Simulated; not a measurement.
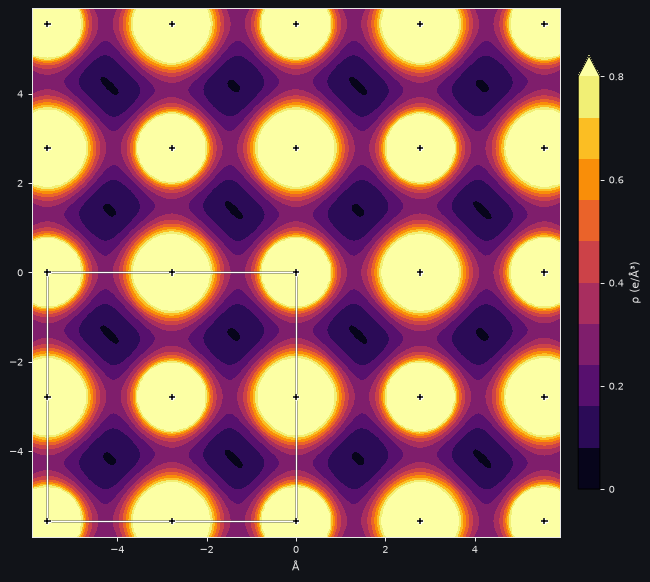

The valence charge density (pseudo) on a plane through atoms (crosses mark nuclei in the plane).

Method: DFT PBEsol, scalar-relativistic, plane waves, PAW.

Candidates:
A. WS2, a = 3.15 Å, b = 3.15 Å, c = 34.62 Å, α = 90.00°, β = 90.00°, γ = 120.00°. Space group P-3m1; a cell that goes back to a database of computed crystals (as listed there, or changed since), not necessarily the ambient phase; PAW files of the earlier set (soft_1).
B. GeSe, a = 5.56 Å, b = 5.56 Å, c = 5.56 Å, α = 90.00°, β = 90.00°, γ = 90.00°. Space group Fm-3m; a cell that goes back to a database of computed crystals (as listed there, or changed since), not necessarily the ambient phase; PAW files of the earlier set (soft_1).
C. Ge4Se4N (distorted or defective cell), a = 5.56 Å, b = 5.56 Å, c = 5.56 Å, α = 90.00°, β = 90.00°, γ = 90.00°. Computed pressure about 4 GPa in this cell; computed without spin polarisation; PAW files of the earlier set (soft_1).

Q: Which candidate gave the map?

A: Candidate B: GeSe on the (001) plane of the conventional cell, which holds Ge and Se. Ge–Se (2.78 Å): ρ at the midpoint is about 0.29 e/Å³.

Wall times: PBEsol cell relaxation (2 runs, 2 to 12 atoms), 5.3 to 67 s each; PBEsol relaxation (9 atoms), 41 s. They ran on 4 threads of Arm Neoverse V1. The times give a sense of scale, and aren't a controlled comparison. The hosts were shared with other jobs. The program was a development build.
